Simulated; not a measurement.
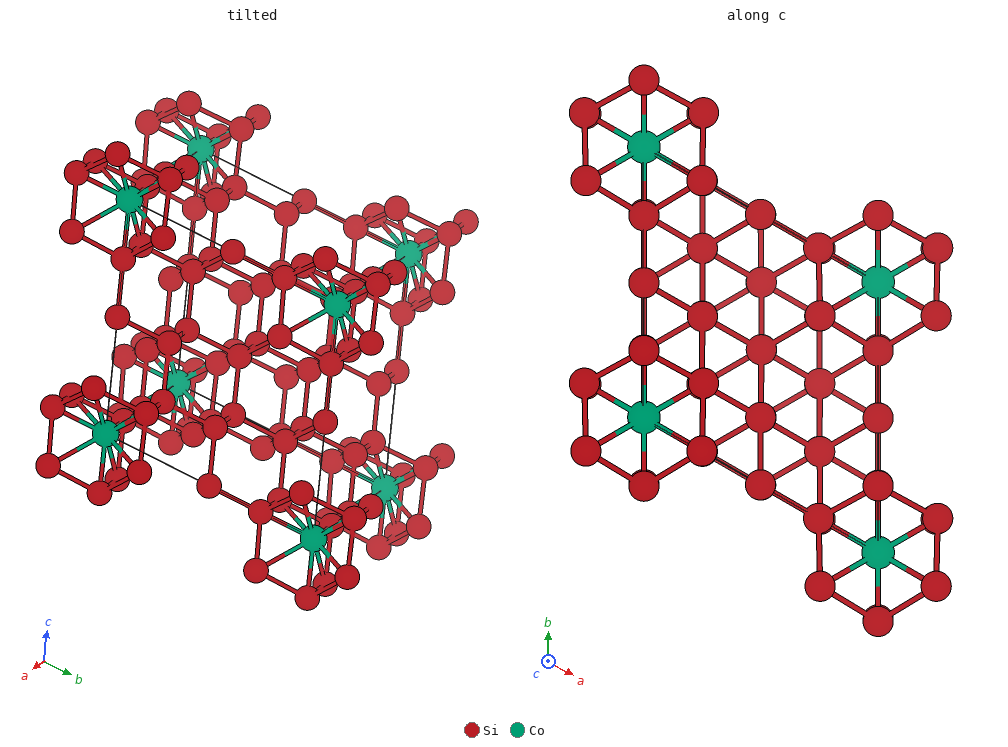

Drawn in the ball-and-stick manner and seen slightly off an axis and along the c axis. Lines trace the edges of the simulation cell. A few atoms beyond the faces are included. Cell: a = 9.356 Å, b = 9.356 Å, c = 9.356 Å, α = 109.47°, β = 109.47°, γ = 109.47°.

In words:

The material is CoSi$_{32}$. The cell comprises 1 formula unit: 1 Co, 32 Si. The Co atoms are each bonded to ten Si at about 2.4 to 2.7 Å. The bonds build a three-dimensional framework.

The model was built from a structure listed in the Materials Project, repeated into a supercell with a point defect put in. Later steps of the study changed the cell or its atoms. It went into a calculation with the program.

Timing: the LDA path search behind this (33 atoms in its input) needed 3.5 min (wall time) on 8 threads of Intel Xeon 6975P-C (Granite Rapids), with a peak memory of 5.5 GiB. The host was shared with other jobs. The program was a development build.
